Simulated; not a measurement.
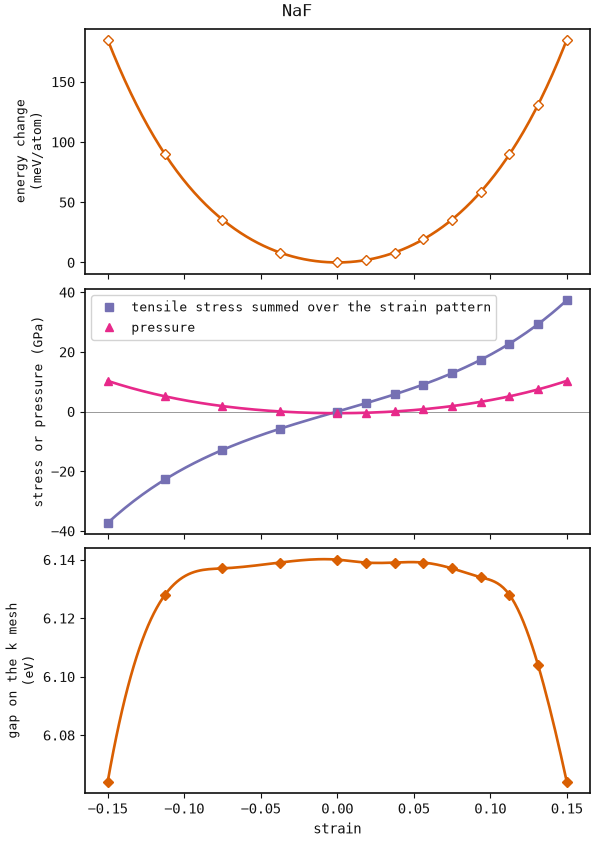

Caption: Energy change, tensile stress summed over the strain pattern, pressure and gap on the k mesh against strain for NaF, space group Fm-3m (No. 225).

The points at strain −0.1125, −0.0375, 0.075 and 0.15 follow from computed ones by symmetry.

The energy rises on both sides of the starting structure, which is therefore the lowest of these points. The energy change is 185 meV/atom at strain −0.1500 and 185 meV/atom at 0.1500; the lowest computed point is at strain 0.0000 (0 meV/atom). The tensile stress summed over the strain pattern rises from −37.3 GPa at strain −0.1500 to 37.3 GPa at 0.1500, and changes sign near 0.000. The pressure goes from 10.3 GPa at strain −0.1500 to 10.3 GPa at 0.1500, not monotonically, with a low of −0.5 GPa at 0.0000, and changes sign near −0.035 and 0.036. The gap on the k mesh stays open and runs from 6.064 eV at strain −0.1500 to 6.064 eV at 0.1500, with its largest value, 6.140 eV, at 0.0000.

Method: homogeneous strain of a crystal along one Voigt pattern with engineering shear, fractional coordinates fixed, by plane-wave density functional theory with PAW datasets, free energies less that of the undisturbed cell, pressure positive in compression; scalar-relativistic. Level: PBEsol, no spin polarisation.

wave cutoff 420 eV; k mesh 8×8×8; occupations Gaussian; smearing width 0.05 eV; k shift (0, 0, 0) (mesh steps); start as given; strain pattern (1, -1, 0, 0, 0, 0) (xx yy zz yz xz xy with engineering shear).

Structure:
```
CELL_PARAMETERS angstrom
0.00000 2.32330 2.32330
2.32330 0.00000 2.32330
2.32330 2.32330 0.00000
ATOMIC_POSITIONS crystal
Na 0.00000 0.00000 0.00000
F 0.50000 0.50000 0.50000
```

Keep in mind: reference crystal is not relaxed.

Timing: 9 of the runs behind this (PBEsol single point; inputs of 2 atoms) needed 0.83 to 1.3 s of wall time each (median 1.3 s), on one thread of Arm Neoverse V1 or Arm Neoverse V2. Launch command: `dft run input.yaml --threads 1 --pin off --max-ram 2560MiB --backend cpu --events-out ev --progress --plain --runs-dir out`. The hosts were shared, so the times are rough. The program was a development build.
